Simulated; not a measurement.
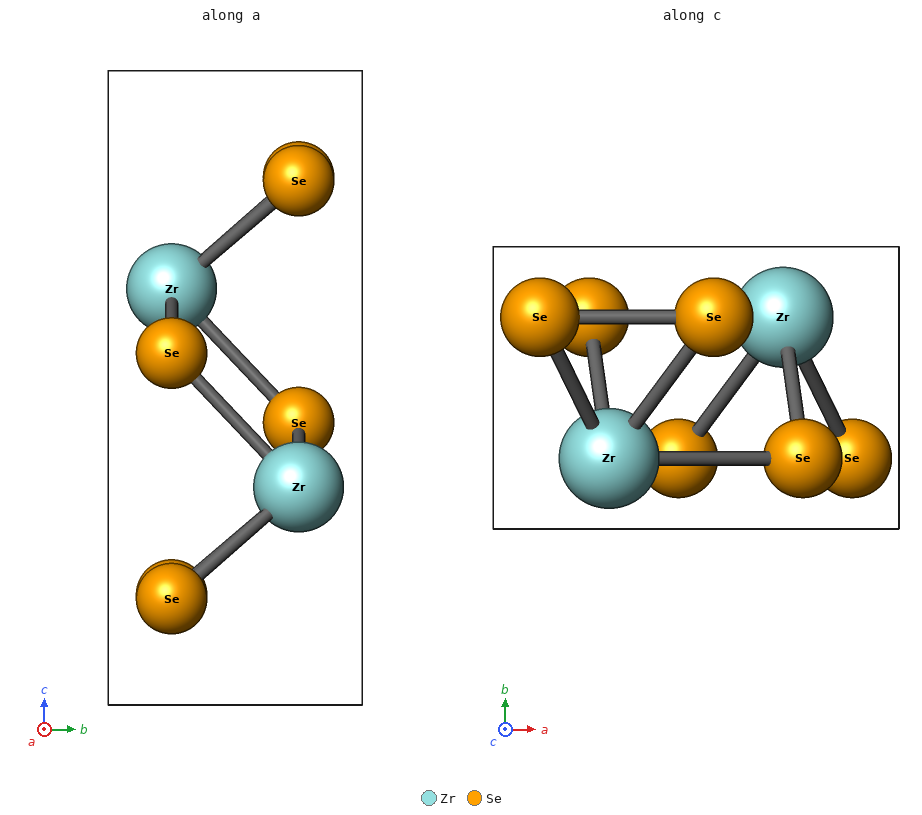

We look at a ball-and-stick model of the crystal along the a axis and along the c axis. The frame is the conventional unit cell; atoms at its boundary are shown with their periodic copies.

ZrSe$_{3}$, space group P2_1/m (No. 11), a = 5.46 Å, b = 3.76 Å, c = 9.48 Å, α = 90.00°, β = 97.62°, γ = 90.00°.

Setup: DFT, PBE0, plane waves, PAW; an energy cutoff of 420 eV, k-points about 0.42 Å⁻¹ apart, no spin polarisation.

Classify it as metallic or gapped, with the value.

A semiconductor at this level, with a gap of 1.76 eV, indirect; the smallest direct gap is 2.09 eV.

How far is the cell from zero pressure?

The computed pressure is -0.1 GPa, close to zero. The stress isn't hydrostatic: its largest component is 0.6 GPa in size.

The initial geometry was a structure as deposited in the Crystallography Open Database. Earlier steps of the study may have refined or changed the cell and positions. An electronic-structure calculation with the program was run on it.

Cost: the PBE0 single point behind this (8 atoms in its input) took 3.1 min (wall time) on one NVIDIA H100 GPU, with 2 threads of AMD EPYC 7R13 (Zen 3). The host was shared with other jobs. The program was a development build.
